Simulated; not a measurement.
```xyz
12
Lattice="4.7481 0.0000 0.0000 0.0000 4.7481 0.0000 0.0000 0.0000 7.4880" Properties=species:S:1:pos:R:3 pbc="T T T"
Si    0.0000    0.0000    0.0000
Si    2.3740    2.3740    3.7440
Si    0.0000    2.3740    1.8720
Si    2.3740    0.0000    5.6160
O     1.1870    2.9599    2.8080
O     3.5611    0.5858    6.5520
O     0.5858    1.1870    0.9360
O     2.9599    3.5611    4.6800
O     3.5611    1.7882    2.8080
O     1.1870    4.1623    6.5520
O     1.7882    1.1870    4.6800
O     4.1623    3.5611    0.9360
```

Space group I-42d.

All numbers below come from an electronic-structure code, DFT r2SCAN, scalar-relativistic, plane waves, PAW.

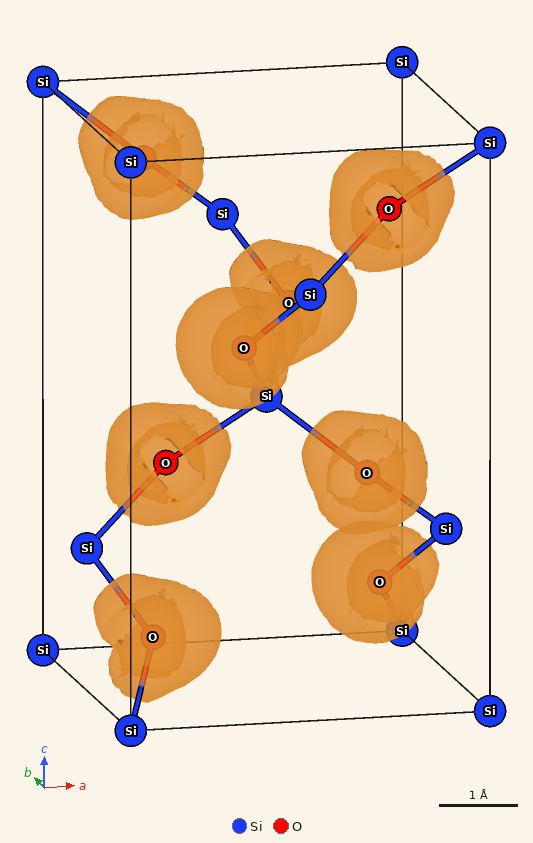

SiO2. Isosurface of the ELF at 0.8 (orange), seen slightly off an axis. Core shells and regions of very low density are left out. Sticks mark near contacts.

In a PAW calculation such maps are meaningful between the atoms, not at the nuclei.

Identify the bonds, lone pairs and shells in this picture.

The surface consists of eight regions on O in which the atom's valence shell and bonds are merged, counted in one cell of 12 atoms. Any copies at cell faces, edges or corners count once.

Values along some short contacts:
Si–O (1.62 Å): the ELF peaks at about 0.85 between the atoms (a polar covalent bond).

Metal or insulator at this level of theory?

It is gapped, with a Kohn–Sham gap of 6.7 eV on the k-point mesh (the band edges may lie off the mesh, which would make the gap smaller).

Cost: the r2SCAN single point behind this (6 atoms in its input) took 25 s of wall time on one thread of Intel Xeon Platinum 8259CL (Skylake/Cascade Lake), with a peak memory of 0.63 GiB. The command was `dft run input.yaml --threads 1 --pin off --max-ram 2560MiB --backend cpu --events-out ev --progress --plain --runs-dir out`. The host was shared with other jobs. The program was a development build.
